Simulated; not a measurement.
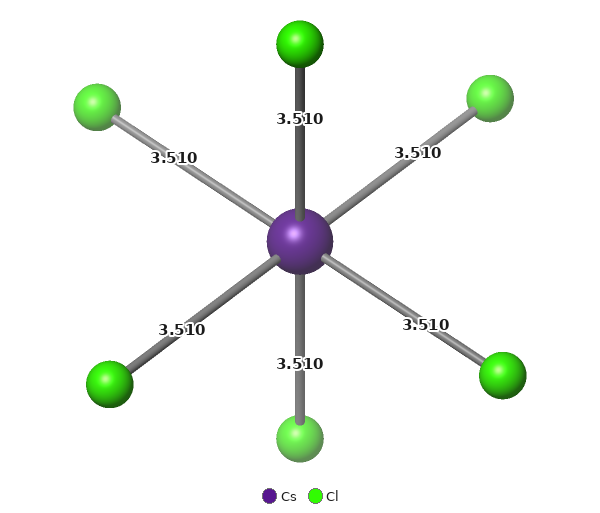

The surroundings of site Cs1 (at 0.000, 0.000, 0.000) in CsCl (Fm-3m, No. 225), with bond lengths in Å.

The cell is taken from a calculation's input that goes back to an entry of the Crystallography Open Database (an earlier step may have relaxed or displaced it).

```yaml
crystal:
  lattice:
    - [7.02000, 0.00000, 0.00000]
    - [0.00000, 7.02000, 0.00000]
    - [0.00000, 0.00000, 7.02000]
  atoms:
    - { symbol: Cs, position: [0.00000, 0.00000, 0.00000] }
    - { symbol: Cl, position: [0.50000, 0.00000, 0.00000] }
    - { symbol: Cs, position: [0.00000, 0.50000, 0.50000] }
    - { symbol: Cl, position: [0.50000, 0.50000, 0.50000] }
    - { symbol: Cs, position: [0.50000, 0.00000, 0.50000] }
    - { symbol: Cl, position: [0.00000, 0.00000, 0.50000] }
    - { symbol: Cs, position: [0.50000, 0.50000, 0.00000] }
    - { symbol: Cl, position: [0.00000, 0.50000, 0.00000] }
```

Bond valence s = exp((R0 − d)/b), R0 fitted to published crystal structures with b = 0.37 Å; R0 in Å: Cs+–Cl 2.781.

> Calculate the bond-valence sum of Cs1 from the bonds drawn.

6 × 0.139 = 0.84 v.u., against a formal valence of 1: underbonded (bonds long for this ion) by 0.16.

> And over the whole structure?

```
site              x, y, z  formal valence  bond-valence sum  difference
 Cs1  0.000, 0.000, 0.000              +1              0.84       -0.16
 Cl1  0.500, 0.000, 0.000              −1              0.84       -0.16
```

These sums include all anions within 5 Å. The global instability index (root mean square of the differences over all atoms) is 0.16 v.u.: moderate strain, common in real structures. The cell was not relaxed for this table, and a volume that is off by a few per cent shifts all sums together.

Time and hardware: the PBE single point behind this (2 atoms in its input) needed 2.6 s of wall time on one thread of Arm Neoverse N1. Command: `dft run input.yaml --threads 1 --pin off --max-ram 1536MiB --backend cpu --events-out ev --progress --plain --runs-dir out`. The host was shared, and the program was a development build.
